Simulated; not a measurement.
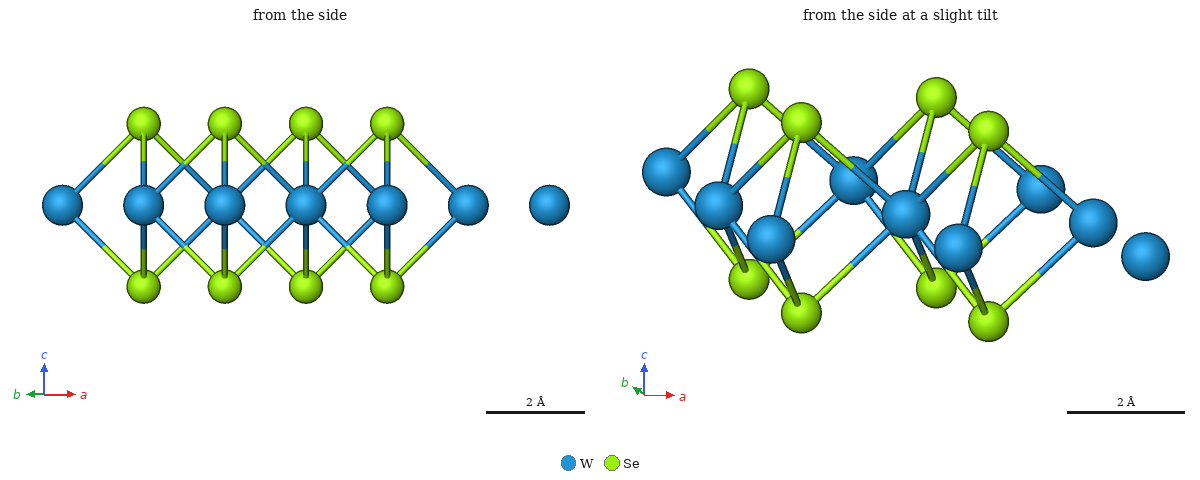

A ball-and-stick picture of a periodic sheet, seen from the side and from the side at a slight tilt. The surface normal points up in side views; the vacuum is left out. 2×2 cells are drawn in the plane, with atoms at the edges repeated.

The cell holds 1 W, 2 Se.

Q: Which species face the vacuum on either side?

A: The top face ends in Se, the bottom face in Se. The two faces are alike.

Q: What height do the atoms span?

A: About 3.3 Å from the lowest to the highest atom.

Q: Name the atomic layers in order from the top face down.

A: Three planes: Se / W / Se.

Q: How are the atoms coordinated and connected?

A: The neighbours of W are six Se in a distorted trigonal prismatic arrangement at about 2.5 to 2.7 Å. The Se atoms are each bonded to three W in a trigonal pyramidal arrangement at about 2.5 to 2.7 Å. Some metal-metal contacts may not be counted. The contacts within bonding distance build WSe2 layers parallel to the surface.

The initial geometry was a structure listed in the Materials Project. The cell was then strained or its atoms displaced on purpose. The program was used for an electronic-structure calculation on it.

At this level of theory the run's own cell isn't at rest (forces up to 3.4 eV/Å), so its distances can differ from those at equilibrium, the more so the softer the solid.

Timing: the r2SCAN single point behind this (3 atoms in its input) took 37 s (wall time) on 2 threads of Intel Xeon Platinum 8259CL (Skylake/Cascade Lake), with a peak memory of 0.92 GiB. Command: `dft run input.yaml --threads 2 --pin off --max-ram 5120MiB --backend cpu --events-out ev --progress --plain --runs-dir out`. The host was shared with other jobs. The program was a development build.
